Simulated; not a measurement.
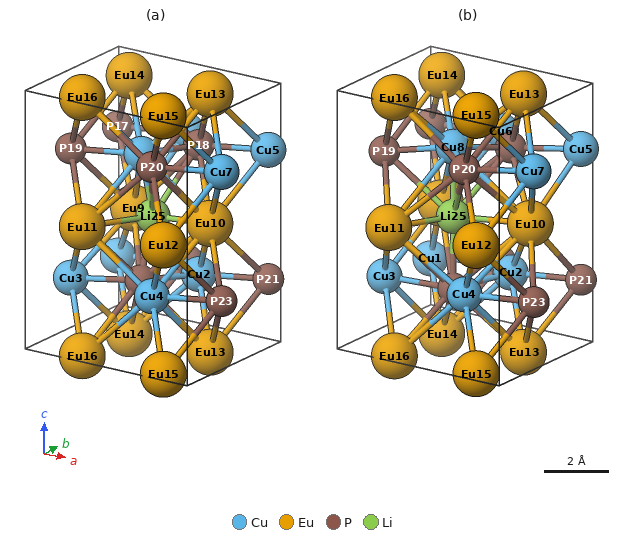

The structure of a defect cell of composition LiEu8Cu8P8 before (left) and after (right) a relaxation, at one scale.

A ball-and-stick model of the cell of the calculation (origin shifted), seen slightly off an axis.

Atoms near the defect were shaken at random by about 0.05 Å in each direction, so part of the fall in energy undoes that.

Computed with DFT PBE, scalar-relativistic, plane waves, PAW. Set-up: plane-wave cutoff 420 eV; k-point mesh 3 × 3 × 3; occupations gaussian; smearing width 0.05 eV; collinear spin; atoms relaxed in a fixed cell; force threshold 0.03 eV/Å; at most 40 steps.

### Summarise the run.

The largest move is that of the Li atom, 0.44 Å roughly along [−1 −2 0]. By element the largest moves are Li 0.44 Å, Eu 0.31 Å, P 0.28 Å, Cu 0.22 Å. The cell stays as it was. Near-neighbour distances that change, for instance: Eu–Li 2.064 → 2.589 Å, Eu–Li 2.166 → 2.588 Å, Eu–P 3.007 → 3.427 Å, Eu–P 3.037 → 3.428 Å. Among the angles between lasting bonds that change: Cu–Li–P 152.5° → 179.5°, Eu–Li–Eu 136.3° → 120.3°, Cu–Li–Eu 77.0° → 90.9°. The energy falls by 1.640 eV per cell of the calculation in 6 geometry steps. The largest force component goes from 3.7 to 0.0019 eV/Å. The run took 31 min on 8 threads of Arm Neoverse V1 (shared host), peak memory 5.5 GiB.

Limits of the set-up: the periodic images lie only 8.1 Å apart, so the values are limited by the cell's size; 4f states are treated without a Hubbard U.
